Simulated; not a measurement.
# Bi$_{2}$Te$_{2}$Se: a changed input and its effect

System: Bi$_{2}$Te$_{2}$Se (R-3m, 5 atoms in the cell).
Method of run 1: Kohn-Sham DFT of a periodic cell, PBE, built-in PAW, no spin polarisation.

The structure derives from a Materials Project entry. Text and figures count atoms from 1; the logs count them from 0 in places.

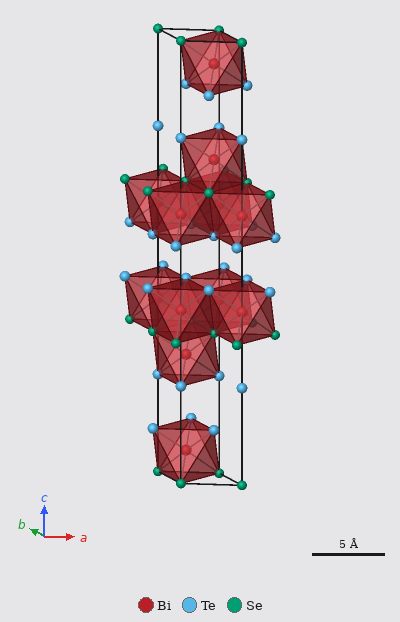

The starting structure (polyhedral view of the cell 3 times as large as that of the calculation, set on its symmetry axes, seen slightly off an axis; polyhedra are completed across the faces of the cell). An atom can appear more than once, as a periodic image.

Input file, run 1:
```yaml
crystal:
  lattice:
    - [2.1609687617, 1.2476358963, 10.5855712543]
    - [-2.1609687617, 1.2476358963, 10.5855712543]
    - [0.0, -2.4952717926, 10.5855712543]
  atoms:
    - { symbol: Bi, position: [0.39172124, 0.39172124, 0.39172124] }
    - { symbol: Bi, position: [0.60827876, 0.60827876, 0.60827876] }
    - { symbol: Te, position: [0.78040487, 0.78040487, 0.78040487] }
    - { symbol: Te, position: [0.21959513, 0.21959513, 0.21959513] }
    - { symbol: Se, position: [0.0, 0.0, 0.0] }
hamiltonian:
  xc: pbe
  pseudopotentials: { kind: paw }
kpoints:
  mp_grid: { grid: [7, 7, 7] }
scf:
  occupations: { method: fermi_dirac, width: 0.05 }
output:
  forces: true
  stress: true
  eigenvalues: true
relax:
  f_tol: 0.01
  max_steps: 40
  cell: { stress_tol: 0.05 }
```

Launched with:
```bash
dft run input.yaml --threads 2 --pin off --max-ram 5632MiB --backend cpu --events-out ev --progress --plain --runs-dir out
```

Hardware: 2 threads of Arm Neoverse V2, 24 GiB of memory available, shared host.

Output, shortened to warnings, some set-up lines, iterations and results (run 1):
```
Basis set: ecut = 420 eV, 3335 PW (Γ), FFT grids on a1−a3, a2−a3, a3, exchange–correlation on 60×60×150 points (8 copies of the dense FFT grid, shifted against one another)
Symmetry: 12 space group operations
k-points: 44 of 343
Initial density: superposition of atomic densities (neutral atoms: chi_scale 0, normalization atom), corrected by the library's trained network
[...]
SCF iter   1: F=—  HF=-44223.617616 eV  |F-HF|=—  |Δ(HF+E_count)|=         —  Δρ=1.07e-3  dr2=2.85e-3  ethr=1.77e-3  ⟨swp⟩=8.7  Hψ=8815  notcnv=0  defer=5
SCF iter   2: F=—  HF=-44223.615112 eV  |F-HF|=—  |Δ(HF+E_count)|=   2.50e-3  Δρ=5.52e-4  dr2=4.25e-4  ethr=3.66e-6  ⟨swp⟩=3.0  Hψ=4340  notcnv=0  defer=23
SCF iter   3: F=—  HF=-44223.615382 eV  |F-HF|=—  |Δ(HF+E_count)|=   2.70e-4  Δρ=3.00e-4  dr2=1.61e-4  ethr=5.45e-7  ⟨swp⟩=2.2  Hψ=3224  notcnv=0  defer=23
SCF iter   4: F=—  HF=-44223.615567 eV  |F-HF|=—  |Δ(HF+E_count)|=   1.85e-4  Δρ=1.03e-4  dr2=7.49e-5  ethr=2.06e-7  ⟨swp⟩=3.0  Hψ=3676  notcnv=0  defer=23
SCF iter   5: F=—  HF=-44223.615430 eV  |F-HF|=—  |Δ(HF+E_count)|=   1.37e-4  Δρ=4.21e-5  dr2=9.06e-6  ethr=9.60e-8  ⟨swp⟩=2.2  Hψ=2929  notcnv=0  defer=23
[... 33 lines ...]
SCF iter   6: F=—  HF=-44223.624022 eV  |F-HF|=—  |Δ(HF+E_count)|=   1.44e-9  Δρ=2.54e-7  dr2=2.70e-10  ethr=1.00e-12  ⟨swp⟩=2.0  Hψ=3784  notcnv=0
SCF iter   7: F=—  HF=-44223.624022 eV  |F-HF|=—  |Δ(HF+E_count)|=  1.89e-10  Δρ=9.77e-8  dr2=5.15e-11  ethr=1.00e-12  ⟨swp⟩=2.0  Hψ=2337  notcnv=0
SCF iter   8: F=-44223.624022 eV  HF=-44223.624022 eV  |F-HF|=3.64e-11  |Δ(HF+E_count)|=  4.37e-11  Δρ=3.19e-8  dr2=3.00e-12  ethr=1.00e-12  ⟨swp⟩=5.7  Hψ=6982  notcnv=0
SCF 5 converged in 8 iterations: F = -44223.624022 eV  dr2 = 3.00e-12
relax step   5: F+E_penalty+E_count = -44223.62402188 eV  Δ(F+E_penalty+E_count) = -3.885e-4 eV  max|allowed force component| = 3.149e-3 eV/Å  Δτ_max = 0.0000 Å  P = +0.017 …
basis re-selected at this cell: Δ(F+E_penalty+E_count) = -3.885e-4 eV, ΔP = -0.001 GPa vs the last step (what re-selecting the basis moved, of the pressure what is left beyond the Pulay correction that the steps carried, after the strain that the cell walked since its last selection, with what the …
SCF converged after 8 iterations
Free energy (F): -44223.624022 eV
Harris-Foulkes:  -44223.624022 eV  (|F-HF|=3.64e-11)
Internal energy: -44223.623950 eV  (E = F + TS)
E sigma→0 (E₀):  -44223.623986 eV
Entropy (-TS):   -0.000072 eV (-0.014 meV/atom)
Fermi energy:    8.006469 eV
--- Per-component energies (eV) ---
  E_band       = -1189.817397
  E_kinetic    = 1079.446818
  E_local      = -9058.359965  (includes V_loc(G=0)·N_el)
  E_nonlocal   = -93.471275
  E_hartree    = 4294.768227
  E_xc         = -655.240402
  E_vxc        = -594.258019  (∫ρ·V_xc dr)
  E_paw        = -32561.404167  (= ΣΔE_a)
  E_vpaw       = -1112.709673  (= ΣTr[D̂ρ^β])
  E_aug_tail   = -0.001805  (compensation charges beyond the density's cutoff)
  E_ewald      = -7229.361382
  E_smearing   = -0.000072  (= −TS)
  E_closure    = -0.000000  (closes the sum)
  Σ components = -44223.624022   (vs F -44223.624022, Δ=0.00e0)
--- Forces (eV/Å), atoms counted from 1 ---
  atom   1  Bi    -0.00000000    -0.00000000    -0.00314868
  atom   2  Bi     0.00000000     0.00000000     0.00314868
  atom   3  Te    -0.00000000    -0.00000000     0.00202715
  atom   4  Te     0.00000000     0.00000000    -0.00202715
  atom   5  Se    -0.00000000     0.00000000     0.00000000
  max |Σ_I F_I| component: 4.34e-19 eV/Å
--- Stress (GPa, compression-positive) ---
        0.021240       0.000000      -0.000000
        0.000000       0.021240       0.000000
       -0.000000       0.000000       0.008172
  P = ⅓ Tr σ = 0.0169 GPa (0.169 kbar)
--- Relaxed structure (4 steps of the walk, 4 accepted, 1 SCFs on fresh bases) ---
  F+E_penalty+E_count = -44223.62402188 eV   max|allowed force component| = 3.149e-3 eV/Å   (the final SCF, on the basis selected at the relaxed cell)
  cell:  # Å, volume = 173.8338 Å³
    - [2.1751102169232985, 1.2558004692577716, 10.606719911403705]
    - [-2.1751102169232985, 1.2558004692577716, 10.606719911403705]
    - [-9.842977094032355e-34, -2.511600938515543, 10.606719911403705]
  atoms:
[...]
```

The input of run 2 differs as follows (lines with − go, lines with + come):
```diff
+  dispersion: d3bj
+  write_density: true
+  write_potential: true
+  elf: true
+  volumetric_format: npy
```

What does this change do to the results?

The total energies belong to different models, so their difference says nothing on which is more stable or more accurate. The gap on the mesh goes from 0.46 to 0.07 eV. The volume per atom goes from 34.77 to 31.74 Å³. The SCF takes 50 iterations over all geometry steps against 33. On the same kind of shared host run 2 took about 1.7 times as long.

Output, shortened to warnings, some set-up lines, iterations and results (run 2):
```
Basis set: ecut = 420 eV, 3335 PW (Γ), FFT grids on a1−a2, a2, −a2+a3, exchange–correlation on 60×150×60 points (8 copies of the dense FFT grid, shifted against one another)
Symmetry: 12 space group operations
k-points: 44 of 343
Initial density: superposition of atomic densities (neutral atoms: chi_scale 0, normalization atom), corrected by the library's trained network
[...]
SCF iter   1: F=—  HF=-44225.640878 eV  |F-HF|=—  |Δ(HF+E_count)|=         —  Δρ=1.07e-3  dr2=2.87e-3  ethr=1.77e-3  ⟨swp⟩=8.8  Hψ=8838  notcnv=0  defer=4
SCF iter   2: F=—  HF=-44225.638256 eV  |F-HF|=—  |Δ(HF+E_count)|=   2.62e-3  Δρ=5.55e-4  dr2=4.28e-4  ethr=3.68e-6  ⟨swp⟩=2.9  Hψ=4236  notcnv=0  defer=23
SCF iter   3: F=—  HF=-44225.638524 eV  |F-HF|=—  |Δ(HF+E_count)|=   2.68e-4  Δρ=3.01e-4  dr2=1.62e-4  ethr=5.49e-7  ⟨swp⟩=2.1  Hψ=3243  notcnv=0  defer=23
SCF iter   4: F=—  HF=-44225.638714 eV  |F-HF|=—  |Δ(HF+E_count)|=   1.89e-4  Δρ=1.04e-4  dr2=7.62e-5  ethr=2.08e-7  ⟨swp⟩=2.9  Hψ=3670  notcnv=0  defer=23
SCF iter   5: F=—  HF=-44225.638584 eV  |F-HF|=—  |Δ(HF+E_count)|=   1.30e-4  Δρ=4.27e-5  dr2=9.18e-6  ethr=9.77e-8  ⟨swp⟩=2.3  Hψ=2996  notcnv=0  defer=23
[... 54 lines ...]
SCF iter   4: F=—  HF=-44225.725224 eV  |F-HF|=—  |Δ(HF+E_count)|=   1.58e-8  Δρ=1.60e-6  dr2=2.22e-9  ethr=3.16e-11  ⟨swp⟩=2.0  Hψ=3786  notcnv=0
SCF iter   5: F=—  HF=-44225.725224 eV  |F-HF|=—  |Δ(HF+E_count)|=  5.97e-10  Δρ=2.98e-7  dr2=1.07e-10  ethr=2.84e-12  ⟨swp⟩=2.0  Hψ=3785  notcnv=0
SCF iter   6: F=-44225.725224 eV  HF=-44225.725224 eV  |F-HF|=0.00e0  |Δ(HF+E_count)|=  3.64e-11  Δρ=6.84e-8  dr2=1.34e-11  ethr=1.00e-12  ⟨swp⟩=8.2  Hψ=11131  notcnv=0
SCF 7 converged in 6 iterations: F = -44225.725224 eV  dr2 = 1.34e-11
relax step   7: F+E_penalty+E_count = -44225.72522363 eV  Δ(F+E_penalty+E_count) = +1.858e-3 eV  max|allowed force component| = 9.524e-4 eV/Å  Δτ_max = 0.0000 Å  P = -0.003 …
basis re-selected at this cell: Δ(F+E_penalty+E_count) = +1.858e-3 eV, ΔP = -0.002 GPa vs the last step (what re-selecting the basis moved, of the pressure what is left beyond the Pulay correction that the steps carried, after the strain that the cell walked since its last selection, with what the …
SCF converged after 6 iterations
Free energy (F): -44225.725224 eV
Harris-Foulkes:  -44225.725224 eV  (|F-HF|=0.00e0)
Internal energy: -44225.724796 eV  (E = F + TS)
E sigma→0 (E₀):  -44225.725010 eV
Entropy (-TS):   -0.000428 eV (-0.086 meV/atom)
Fermi energy:    9.483491 eV
--- Per-component energies (eV) ---
  E_band       = -1096.197779
  E_kinetic    = 1082.578329
  E_local      = -8156.772794  (includes V_loc(G=0)·N_el)
  E_nonlocal   = -93.543523
  E_hartree    = 3890.129749
  E_xc         = -656.934834
  E_vxc        = -596.598125  (∫ρ·V_xc dr)
  E_paw        = -32561.146837  (= ΣΔE_a)
  E_vpaw       = -1112.119619  (= ΣTr[D̂ρ^β])
  E_aug_tail   = -0.001839  (compensation charges beyond the density's cutoff)
  E_ewald      = -7727.849922
  E_disp       = -2.183126  (pairwise vdW)
  E_smearing   = -0.000428  (= −TS)
  E_closure    = 0.000000  (closes the sum)
  Σ components = -44225.725224   (vs F -44225.725224, Δ=0.00e0)
--- Forces (eV/Å), atoms counted from 1 ---
  atom   1  Bi    -0.00000000    -0.00000000    -0.00085689
  atom   2  Bi     0.00000000     0.00000000     0.00085689
  atom   3  Te    -0.00000000    -0.00000000     0.00095243
  atom   4  Te     0.00000000     0.00000000    -0.00095243
  atom   5  Se     0.00000000     0.00000000    -0.00000000
  max |Σ_I F_I| component: 8.41e-30 eV/Å
--- Stress (GPa, compression-positive) ---
       -0.000062       0.000000       0.000000
        0.000000      -0.000062       0.000000
        0.000000       0.000000      -0.008481
  P = ⅓ Tr σ = -0.0029 GPa (-0.029 kbar)
--- Relaxed structure (6 steps of the walk, 6 accepted, 1 SCFs on fresh bases) ---
  F+E_penalty+E_count = -44225.72522363 eV   max|allowed force component| = 9.524e-4 eV/Å   (the final SCF, on the basis selected at the relaxed cell)
  cell:  # Å, volume = 158.6892 Å³
[...]
```

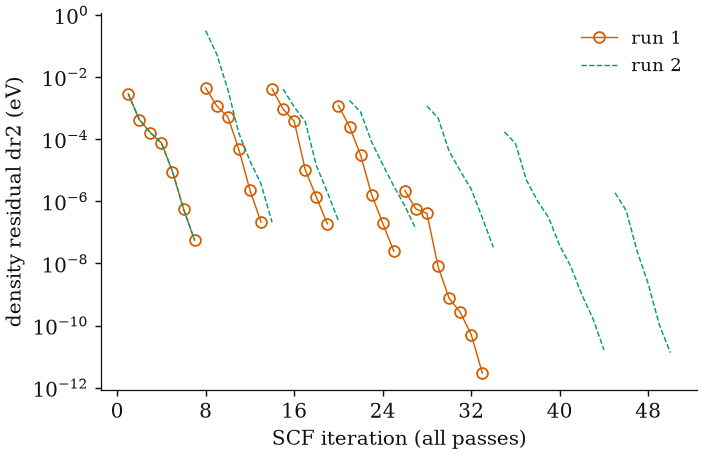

Convergence of the two runs: density residual dr2 against the SCF iteration. A break in a curve parts two SCF passes. Run 1 takes 33 iterations in all, and run 2 takes 50.

The two runs side by side:

| quantity | run 1 | run 2 |
| --- | --- | --- |
| outcome | converged | converged |
| free energy per atom (eV) | −8844.7248 | −8845.1450 |
| gap on the mesh (eV) | 0.46 | 0.07 |
| pressure (GPa) | 0.02 | 0.00 |
| volume per atom (Å³) | 34.77 | 31.74 |
| largest force (eV/Å) | 0.003 | 0.001 |
| SCF iterations | 33 | 50 |
| irreducible k-points | 44 | 44 |
| wall time (shared host) | 47 s | 79 s |

For both runs: Spin–orbit coupling is left out, which matters for Bi.
